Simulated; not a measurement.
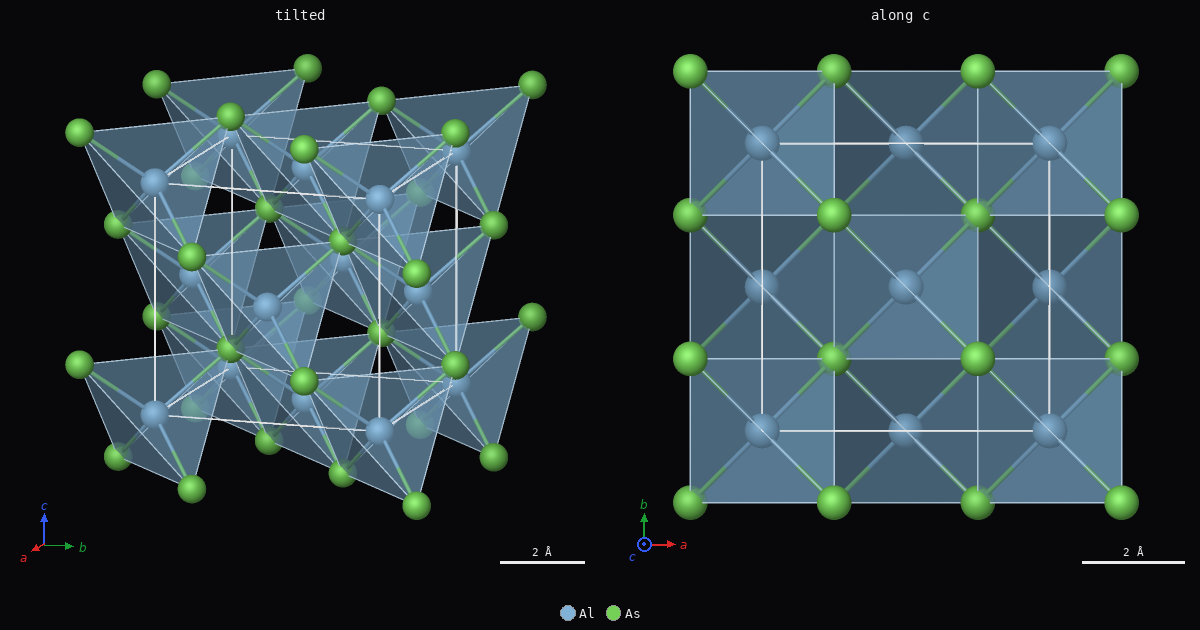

An orthographic polyhedral view of the structure, slightly off an axis and along the c axis. The parallelepiped is the conventional unit cell. Some atoms of the next cells are drawn as well.

AlAs, zinc blende (sphalerite type), space group F-43m (No. 216), a = 5.678 Å, b = 5.678 Å, c = 5.678 Å, α = 90.00°, β = 90.00°, γ = 90.00°. The structure comes from a structure as deposited in the Crystallography Open Database. Earlier steps of the study may have refined or changed the cell and positions. The program was used for an electronic-structure calculation on it.

This one geometry was computed with an electronic-structure code (DFT, plane waves, PAW) at three levels of theory: r2SCAN, PBE and HSE06. It was relaxed beforehand with r2SCAN.

**Which level gives the highest pressure at this volume, and what does that say about its equilibrium volume?**

Highest: PBE (1.9 GPa), which points to the largest equilibrium volume. Lowest, with the smallest volume: r2SCAN (0.0 GPa) and HSE06 (0.2 GPa). Levels within 0.5 GPa of each other can't be told apart.

**How does the band gap change with the level of theory?**

PBE: a gap of 1.46 eV, indirect; r2SCAN: a gap of 1.81 eV, indirect; HSE06: a gap of 2.09 eV, indirect.

**Collect the results in a table.**

| level | cutoff (eV) | k-mesh of the run's cell | gap (eV) | pressure (GPa) |
| --- | --- | --- | --- | --- |
| r2SCAN | 500 | 8×8×8 | 1.81 | 0.0 |
| PBE | 420 | 8×8×8 | 1.46 | 1.9 |
| HSE06 | 420 | 6×6×6 | 2.09 | 0.2 |

Gaps are taken on the k-mesh or band path of each run.

Wall time of the runs with 2 atoms in the input: PBE single point, 0.93 s; r2SCAN single point, 1.9 s; HSE06 single point, 30 s. They ran on 4 threads of Arm Neoverse V1. Launch command: `dft run input.yaml --threads 4 --pin off --max-ram 5529MiB --backend cpu --events-out ev --progress --plain --runs-dir out`. The times give a sense of scale, and aren't a controlled comparison. The hosts were shared, so the times are rough. The program was a development build.
